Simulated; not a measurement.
**InP$_{3}$: a changed input and its effect**

System: InP$_{3}$ (R-3m, 8 atoms in the cell).
Method of run 1: DFT PBEsol, scalar-relativistic, plane waves, PAW, no spin polarisation.

The structure derives from an entry of the Crystallography Open Database. Text and figures count atoms from 1; the logs count them from 0 in places.

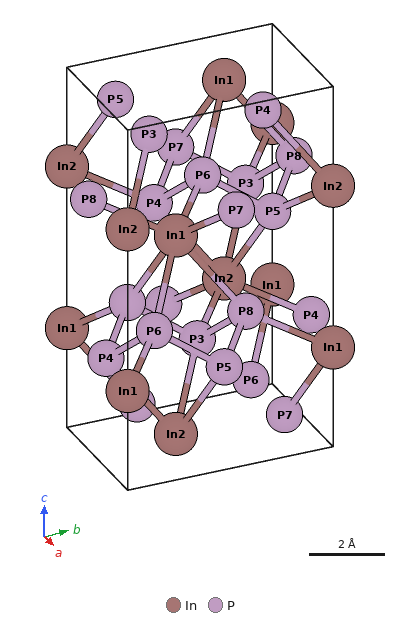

Figure 1. The structure (ball-and-stick view of the cell 3 times as large as that of the calculation, set on its symmetry axes, seen slightly off an axis; atoms are numbered from 1 in the order of the input). An atom can appear more than once, as a periodic image.

**The input, run 1**
```yaml
crystal:
  lattice:
    - [3.7244993001, 2.1503406735, 3.295]
    - [-3.7244993001, 2.1503406735, 3.295]
    - [0.0, -4.300681347, 3.295]
  atoms:
    - { symbol: In, position: [0.2755, 0.2755, 0.2755] }
    - { symbol: In, position: [0.7245, 0.7245, 0.7245] }
    - { symbol: P, position: [0.7963, 0.2414, 0.7963] }
    - { symbol: P, position: [0.7963, 0.7963, 0.2414] }
    - { symbol: P, position: [0.2414, 0.7963, 0.7963] }
    - { symbol: P, position: [0.2037, 0.7586, 0.2037] }
    - { symbol: P, position: [0.7586, 0.2037, 0.2037] }
    - { symbol: P, position: [0.2037, 0.2037, 0.7586] }
basis:
  ecutwfc: 420
kpoints:
  mp_grid: { grid: [3, 3, 3] }
hamiltonian:
  xc: pbesol
scf:
  occupations: { method: gaussian, width: 0.1 }
output:
  forces: true
  stress: true
  eigenvalues: true
```

Command:
```bash
dft run input.yaml --threads 2 --pin off --max-ram 5120MiB --backend cpu --events-out ev --progress --plain --runs-dir out
```

Hardware: 2 threads of Intel Xeon @ 2.50GHz (Skylake/Cascade Lake), 189 GiB of memory available, shared host.

**Output, shortened to warnings, some set-up lines, iterations and results (run 1)**
```
Basis set: ecut = 420 eV, 3089 PW (Γ), exchange–correlation on 80×80×80 points (8 copies of the dense FFT grid, shifted against one another)
Symmetry: 12 space group operations
k-points: 6 of 27
Initial density: superposition of atomic densities (neutral atoms: chi_scale 0, normalization atom), corrected by the library's trained network
[...]
SCF iter   1: F=—  HF=-15491.917701 eV  |F-HF|=—  |Δ(HF+E_count)|=         —  Δρ=4.39e-3  dr2=3.81e-2  ethr=1.77e-3  ⟨swp⟩=10.0  Hψ=1187  notcnv=0
SCF iter   2: F=—  HF=-15491.910060 eV  |F-HF|=—  |Δ(HF+E_count)|=   7.64e-3  Δρ=2.29e-3  dr2=9.79e-3  ethr=6.80e-5  ⟨swp⟩=2.2  Hψ=369  notcnv=0
SCF iter   3: F=—  HF=-15491.908099 eV  |F-HF|=—  |Δ(HF+E_count)|=   1.96e-3  Δρ=4.01e-4  dr2=2.55e-4  ethr=1.75e-5  ⟨swp⟩=3.0  Hψ=417  notcnv=0
SCF iter   4: F=—  HF=-15491.908096 eV  |F-HF|=—  |Δ(HF+E_count)|=   2.67e-6  Δρ=1.20e-4  dr2=2.82e-5  ethr=4.55e-7  ⟨swp⟩=2.0  Hψ=371  notcnv=0
SCF iter   5: F=—  HF=-15491.908105 eV  |F-HF|=—  |Δ(HF+E_count)|=   9.18e-6  Δρ=3.48e-5  dr2=2.51e-6  ethr=5.03e-8  ⟨swp⟩=3.0  Hψ=400  notcnv=0
SCF iter   6: F=—  HF=-15491.908107 eV  |F-HF|=—  |Δ(HF+E_count)|=   1.19e-6  Δρ=1.14e-5  dr2=2.38e-7  ethr=4.48e-9  ⟨swp⟩=2.0  Hψ=274  notcnv=0
SCF iter   7: F=-15491.908107 eV  HF=-15491.908107 eV  |F-HF|=3.69e-10  |Δ(HF+E_count)|=   2.66e-8  Δρ=1.38e-6  dr2=4.18e-9  ethr=1.79e-10  ⟨swp⟩=8.5  Hψ=935  notcnv=0
SCF 1 converged in 7 iterations: F = -15491.908107 eV  dr2 = 4.18e-9
SCF converged after 7 iterations
Free energy (F): -15491.908107 eV
Harris-Foulkes:  -15491.908107 eV  (|F-HF|=3.69e-10)
Internal energy: -15491.894890 eV  (E = F + TS)
E sigma→0 (E₀):  -15491.901498 eV
Entropy (-TS):   -0.013217 eV (-1.652 meV/atom)
Fermi energy:    8.176164 eV
--- Per-component energies (eV) ---
  E_band       = -17.547174
  E_kinetic    = 907.955438
  E_local      = -2851.130852  (includes V_loc(G=0)·N_el)
  E_nonlocal   = 942.242223
  E_hartree    = 1100.483553
  E_xc         = -792.745343
  E_vxc        = -563.839075  (∫ρ·V_xc dr)
  E_paw        = -11494.360954  (= ΣΔE_a)
  E_vpaw       = -653.740772  (= ΣTr[D̂ρ^β])
  E_aug_tail   = 0.000068  (compensation charges beyond the density's cutoff)
  E_ewald      = -3305.087405
  E_core_change = 0.748381  (= ΣΔE_core)
  E_smearing   = -0.013217  (= −TS)
  E_closure    = 0.000000  (closes the sum)
  Σ components = -15491.908107   (vs F -15491.908107, Δ=0.00e0)
--- Forces (eV/Å), atoms counted from 1 ---
  atom   1  In     0.00000000    -0.00000000    -0.00505639
  atom   2  In     0.00000000     0.00000000     0.00505639
  atom   3  P     -0.20550364     0.11864758    -0.18614559
  atom   4  P      0.00000000    -0.23729517    -0.18614559
  atom   5  P      0.20550364     0.11864758    -0.18614559
  atom   6  P      0.20550364    -0.11864758     0.18614559
  atom   7  P     -0.20550364    -0.11864758     0.18614559
  atom   8  P      0.00000000     0.23729517     0.18614559
  max |Σ_I F_I| component: 1.94e-16 eV/Å
--- Stress (GPa, compression-positive) ---
       -0.137922       0.000000       0.000000
        0.000000      -0.137922       0.000000
       -0.000000       0.000000      -0.557467
  P = ⅓ Tr σ = -0.2778 GPa (-2.778 kbar)
```

The input of run 2 differs as follows (lines with − go, lines with + come):
```diff
-  occupations: { method: gaussian, width: 0.1 }
+  occupations: { method: gaussian, width: 0.01 }
```

How does run 2 compare with run 1?

The total energy of run 2 is 0.20 meV per atom higher, which measures the change of settings and not a stability. The pressure goes from −0.28 to −0.62 GPa. The largest force goes from 0.302 to 0.275 eV/Å. The number of SCF iterations is the same.

**Output, shortened to warnings, some set-up lines, iterations and results (run 2)**
```
Basis set: ecut = 420 eV, 3089 PW (Γ), exchange–correlation on 80×80×80 points (8 copies of the dense FFT grid, shifted against one another)
Symmetry: 12 space group operations
k-points: 6 of 27
Initial density: superposition of atomic densities (neutral atoms: chi_scale 0, normalization atom), corrected by the library's trained network
[...]
SCF iter   1: F=—  HF=-15491.909565 eV  |F-HF|=—  |Δ(HF+E_count)|=         —  Δρ=4.39e-3  dr2=3.61e-2  ethr=1.77e-3  ⟨swp⟩=9.7  Hψ=1181  notcnv=0
SCF iter   2: F=—  HF=-15491.901849 eV  |F-HF|=—  |Δ(HF+E_count)|=   7.72e-3  Δρ=2.26e-3  dr2=9.41e-3  ethr=6.45e-5  ⟨swp⟩=2.7  Hψ=399  notcnv=0  defer=15
SCF iter   3: F=—  HF=-15491.899975 eV  |F-HF|=—  |Δ(HF+E_count)|=   1.87e-3  Δρ=3.88e-4  dr2=2.20e-4  ethr=1.68e-5  ⟨swp⟩=3.7  Hψ=432  notcnv=0  defer=3
SCF iter   4: F=—  HF=-15491.899992 eV  |F-HF|=—  |Δ(HF+E_count)|=   1.74e-5  Δρ=1.25e-4  dr2=3.49e-5  ethr=3.93e-7  ⟨swp⟩=2.0  Hψ=386  notcnv=0  defer=3
SCF iter   5: F=—  HF=-15491.899974 eV  |F-HF|=—  |Δ(HF+E_count)|=   1.83e-5  Δρ=2.92e-5  dr2=1.74e-6  ethr=6.23e-8  ⟨swp⟩=2.0  Hψ=373  notcnv=0  defer=3
SCF iter   6: F=—  HF=-15491.899975 eV  |F-HF|=—  |Δ(HF+E_count)|=   9.34e-7  Δρ=8.80e-6  dr2=1.30e-7  ethr=3.11e-9  ⟨swp⟩=2.0  Hψ=279  notcnv=0  defer=3
SCF iter   7: F=-15491.899975 eV  HF=-15491.899975 eV  |F-HF|=1.46e-10  |Δ(HF+E_count)|=   5.09e-8  Δρ=1.41e-6  dr2=4.18e-9  ethr=1.79e-10  ⟨swp⟩=7.7  Hψ=864  notcnv=0
SCF 1 converged in 7 iterations: F = -15491.899975 eV  dr2 = 4.18e-9
SCF converged after 7 iterations
Free energy (F): -15491.899975 eV
Harris-Foulkes:  -15491.899975 eV  (|F-HF|=1.46e-10)
Internal energy: -15491.899857 eV  (E = F + TS)
E sigma→0 (E₀):  -15491.899916 eV
Entropy (-TS):   -0.000118 eV (-0.015 meV/atom)
Fermi energy:    8.104055 eV
--- Per-component energies (eV) ---
  E_band       = -17.923189
  E_kinetic    = 908.001307
  E_local      = -2850.801217  (includes V_loc(G=0)·N_el)
  E_nonlocal   = 942.216683
  E_hartree    = 1100.317443
  E_xc         = -792.577057
  E_vxc        = -563.652327  (∫ρ·V_xc dr)
  E_paw        = -11494.718061  (= ΣΔE_a)
  E_vpaw       = -654.321016  (= ΣTr[D̂ρ^β])
  E_aug_tail   = 0.000068  (compensation charges beyond the density's cutoff)
  E_ewald      = -3305.087405
  E_core_change = 0.748381  (= ΣΔE_core)
  E_smearing   = -0.000118  (= −TS)
  E_closure    = -0.000000  (closes the sum)
  Σ components = -15491.899975   (vs F -15491.899975, Δ=0.00e0)
--- Forces (eV/Å), atoms counted from 1 ---
  atom   1  In     0.00000000    -0.00000000     0.01091474
  atom   2  In     0.00000000     0.00000000    -0.01091474
  atom   3  P     -0.19557819     0.11291712    -0.15733919
  atom   4  P      0.00000000    -0.22583424    -0.15733919
  atom   5  P      0.19557819     0.11291712    -0.15733919
  atom   6  P      0.19557819    -0.11291712     0.15733919
  atom   7  P     -0.19557819    -0.11291712     0.15733919
  atom   8  P      0.00000000     0.22583424     0.15733919
  max |Σ_I F_I| component: 5.55e-17 eV/Å
--- Stress (GPa, compression-positive) ---
       -0.381531       0.000000      -0.000000
        0.000000      -0.381531       0.000000
        0.000000       0.000000      -1.110559
  P = ⅓ Tr σ = -0.6245 GPa (-6.245 kbar)
```

**The two runs side by side**

```tsv
quantity	run 1	run 2
outcome	converged	converged
free energy per atom (eV)	−1936.4885	−1936.4875
energy per atom, smearing taken to zero (eV)	−1936.4877	−1936.4875
pressure (GPa)	−0.28	−0.62
largest force (eV/Å)	0.302	0.275
SCF iterations	7	7
irreducible k-points	6	6
plane waves at Γ	3089	3089
wall time (shared host)	4 s	3.5 s
```
